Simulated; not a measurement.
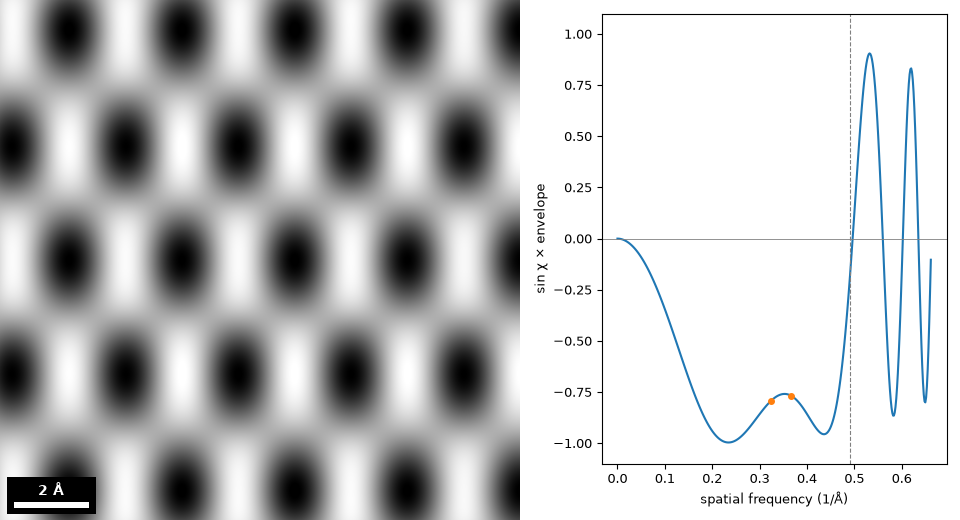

Phase-contrast TEM-like image of Pb (P6_3/mmc, No. 194) along [201]. Simulated in the weak-phase-object approximation with neutral-atom potentials: 200 kV, Cs = 0.60 mm, defocus −465 Å (negative is underfocus), defocus spread 20 Å, aperture 0.49 1/Å. Structure used: coordinates from a relaxation with the program, DFT PBE, scalar-relativistic, plane waves, PAW.

The plot gives the contrast transfer function, the aperture (dashed) and the crystal's spatial frequencies that carry visible contrast (dots).

**Do the atom columns appear dark or bright, and why?**

Dark. With positive Cs and underfocus sin χ is negative over the pass band, so the strongest columns (Pb) come out darker than the background.

**What point resolution do these settings give, and which lattice spacings pass?**

About 2.1 Å (0.66 |Cs|^(1/4) λ^(3/4) with λ = 0.0251 Å). The spacings that carry visible contrast are {100} at 3.08 Å, {102} at 2.72 Å. Columns 1.03 Å apart are closer than that and merge.

The PBE cell relaxation behind this (4 atoms in its input) took 40 s of wall time on one thread (processor not recorded). The program was a development build.
